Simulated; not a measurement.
# BP: 8 runs along one coordinate

System: BP (I-4m2, 2 atoms in the cell).
Method: DFT r2SCAN, scalar-relativistic, plane waves, PAW, no spin polarisation.

The 8 runs differ only in the geometry, by a strain of the cell at fixed fractional positions. Against run 4, the strain is εyy = η. The structure derives from an entry of the Crystallography Open Database.

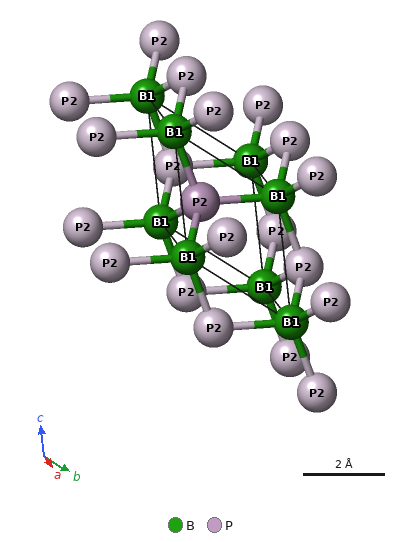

Figure 1. The structure of run 4 (ball-and-stick view of the reduced cell, seen slightly off an axis; neighbours outside the cell are drawn fainter; atoms are numbered from 1 in the order of the input). An atom can appear more than once, as a periodic image.

### Input of run 4
```yaml
crystal:
  lattice:
    - [0.0, 2.2909494823, 2.2682668142]
    - [2.2682668142, 0.0, 2.2682668142]
    - [2.2682668142, 2.2909494823, 0.0]
  atoms:
    - { symbol: B, position: [0.0, 0.0, 0.0] }
    - { symbol: P, position: [0.75, 0.75, 0.75] }
basis:
  ecutwfc: 500
kpoints:
  mp_grid: { grid: [10, 10, 10] }
hamiltonian:
  xc: r2scan
scf:
  occupations: { method: gaussian, width: 0.05 }
output:
  forces: true
  stress: true
  eigenvalues: true
```

Command:
```bash
dft run input.yaml --threads 1 --pin off --max-ram 2560MiB --backend cpu --events-out ev --progress --plain --runs-dir out
```

Lattice vectors (Å) and fractional positions of run 4:
```
   0.000000    2.290949    2.268267
   2.268267    0.000000    2.268267
   2.268267    2.290949    0.000000
B   0.000000  0.000000  0.000000
P   0.750000  0.750000  0.750000
```

Run 7 differs from it as follows:
```diff
-    - [0.0, 2.2909494823, 2.2682668142]
+    - [0.0, 2.3476561527, 2.2682668142]
-    - [2.2682668142, 2.2909494823, 0.0]
+    - [2.2682668142, 2.3476561527, 0.0]
```

### Results, with one run withheld

```csv
run,strain parameter η (%),"free energy per atom, from the lowest run given (meV)",pressure (GPa),gap on the mesh (eV)
1,−3.9604,10.80,5.45,0.89
2,−2.9703,4.04,3.55,1.07
3,−1.9802,0.02,1.73,1.24
4,0.0000,0.00,−1.66,1.35
5,0.9901,3.88,−3.24,1.29
6,1.9802,10.27,−4.74,1.22
7,2.4752,?,?,?
8,2.9703,19.12,−6.17,1.16
```

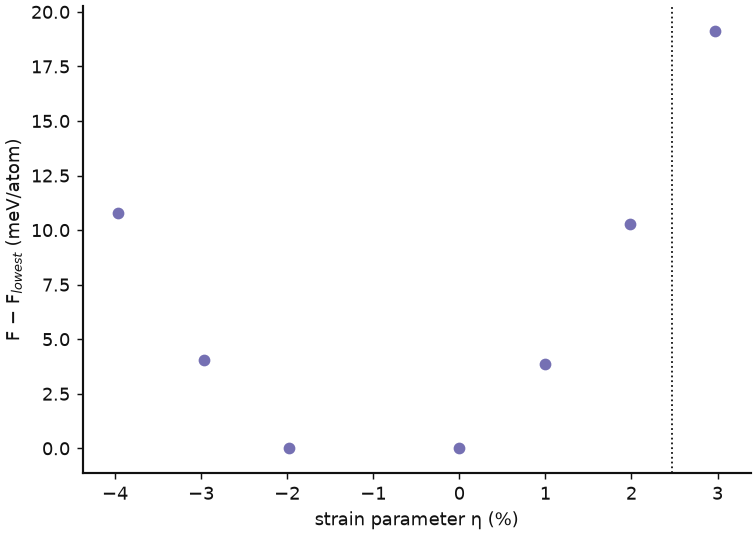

Figure 2. Free energy per atom of the runs given; the dotted line marks run 7.

Estimate the energy of run 7 from the others.

A cubic polynomial in the coordinate, fitted to the 7 runs given, misses them by under 0.01 meV per atom. With x = η + 0.4243, it reads F = −0.8771 + 1.508 x + 1.325 x² − 0.0099987 x³ (meV per atom). At run 7 it gives 14.39 meV per atom, and the run itself gives 14.39. The fit has its minimum at η = −0.9897 %. The gap on the mesh lies between 0.89 eV (run 1) and 1.35 eV (run 4); run 7 has 1.19 eV. These are gaps of this functional on this mesh, which can miss the band edges; they aren't the measured gap.

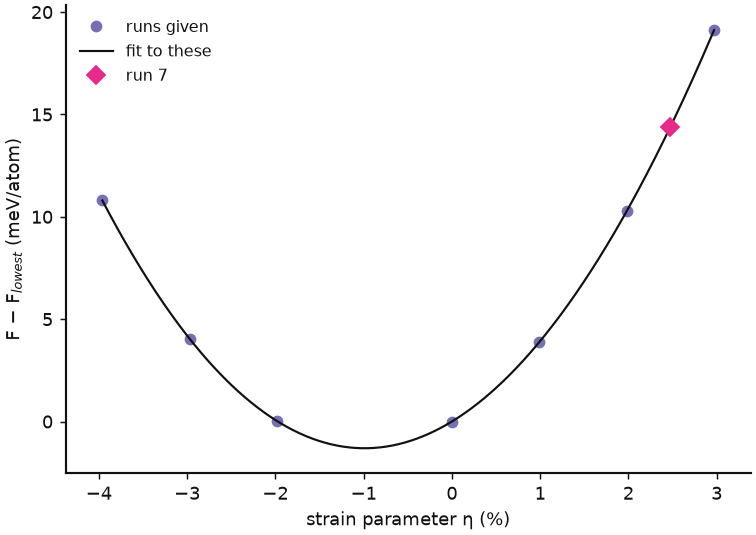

Figure 3. The fit and the withheld run.

### Output, shortened to warnings, some set-up lines, iterations and results (run 7)
```
Basis set: ecut = 500 eV, 617 PW (Γ), exchange–correlation on 96×96×96 points (64 copies of the dense FFT grid, shifted against one another)
Symmetry: 8 space group operations
k-points: 102 of 1000 (time reversal used)
Initial density: superposition of atomic densities (neutral atoms: chi_scale 0, normalization atom), corrected by the library's trained network
[...]
SCF iter   1: F=—  HF=-916.622018 eV  |F-HF|=—  |Δ(HF+E_count)|=         —  Δρ=4.45e-3  dr2=2.49e-3  dr2_τ=1.18e-1  ethr=1.77e-3  ⟨swp⟩=6.1  Hψ=7699  notcnv=0
SCF iter   2: F=—  HF=-916.655662 eV  |F-HF|=—  |Δ(HF+E_count)|=   3.36e-2  Δρ=2.88e-3  dr2=9.48e-4  dr2_τ=4.13e-5  ethr=3.11e-5  ⟨swp⟩=2.3  Hψ=2500  notcnv=0
SCF iter   3: F=—  HF=-916.655797 eV  |F-HF|=—  |Δ(HF+E_count)|=   1.35e-4  Δρ=8.55e-4  dr2=2.19e-4  dr2_τ=1.47e-5  ethr=1.19e-5  ⟨swp⟩=2.0  Hψ=1224  notcnv=0
SCF iter   4: F=—  HF=-916.655735 eV  |F-HF|=—  |Δ(HF+E_count)|=   6.27e-5  Δρ=2.51e-4  dr2=8.44e-6  dr2_τ=5.59e-7  ethr=2.74e-6  ⟨swp⟩=2.4  Hψ=1206  notcnv=0
SCF iter   5: F=—  HF=-916.655736 eV  |F-HF|=—  |Δ(HF+E_count)|=   1.23e-6  Δρ=4.40e-5  dr2=2.05e-7  dr2_τ=2.53e-8  ethr=1.06e-7  ⟨swp⟩=2.2  Hψ=1215  notcnv=0
SCF iter   6: F=-916.655736 eV  HF=-916.655736 eV  |F-HF|=5.33e-9  |Δ(HF+E_count)|=   5.07e-8  Δρ=7.06e-6  dr2=4.98e-9  dr2_τ=3.73e-10  ethr=1.25e-9  ⟨swp⟩=6.2  Hψ=4240  …
SCF 1 converged in 6 iterations: F = -916.655736 eV  dr2 = 4.98e-9
SCF converged after 6 iterations
Free energy (F): -916.655736 eV
Harris-Foulkes:  -916.655736 eV  (|F-HF|=5.33e-9)
Internal energy: -916.655736 eV  (E = F + TS)
E sigma→0 (E₀):  -916.655736 eV
Fermi energy:    9.499792 eV
--- Per-component energies (eV) ---
  E_band       = 16.554914
  E_kinetic    = 119.747101
  E_local      = -69.040063  (includes V_loc(G=0)·N_el)
  E_nonlocal   = 43.943862
  E_hartree    = 17.421193
  E_xc         = -90.508219
  E_vxc        = -107.290962  (∫ρ·V_xc dr)
  E_paw        = -655.737495  (= ΣΔE_a)
  E_vpaw       = -10.546987  (= ΣTr[D̂ρ^β])
  E_aug_tail   = -0.000001  (compensation charges beyond the density's cutoff)
  E_vtau       = 4.899644  (kinetic-family band-sum trace: ∫τ·v_τ [+ j·A + Jᵃ·Aᵃ] dr)
  E_ewald      = -282.372831
  E_core_change = -0.109284  (= ΣΔE_core)
  E_smearing   = -0.000000  (= −TS)
  E_closure    = 0.000000  (closes the sum)
  Σ components = -916.655736   (vs F -916.655736, Δ=0.00e0)
--- Forces (eV/Å), atoms counted from 1 ---
  atom   1  B      0.00000000     0.00000000     0.00000000
  atom   2  P      0.00000000    -0.00000000     0.00000000
  max |Σ_I F_I| component: 1.11e-16 eV/Å
--- Stress (GPa, compression-positive) ---
       -2.124155       0.000000      -0.000000
        0.000000     -12.150666      -0.000000
       -0.000000      -0.000000      -2.124155
  P = ⅓ Tr σ = -5.4663 GPa (-54.663 kbar)
```

Run times: 8 timed runs behind this (r2SCAN single point; inputs of 2 atoms) took 6.2 to 11 s of wall time each (median 8.5 s), on one thread of Intel Xeon at 2.5 GHz (Skylake/Cascade Lake). The hosts were shared with other jobs. The program was a development build.
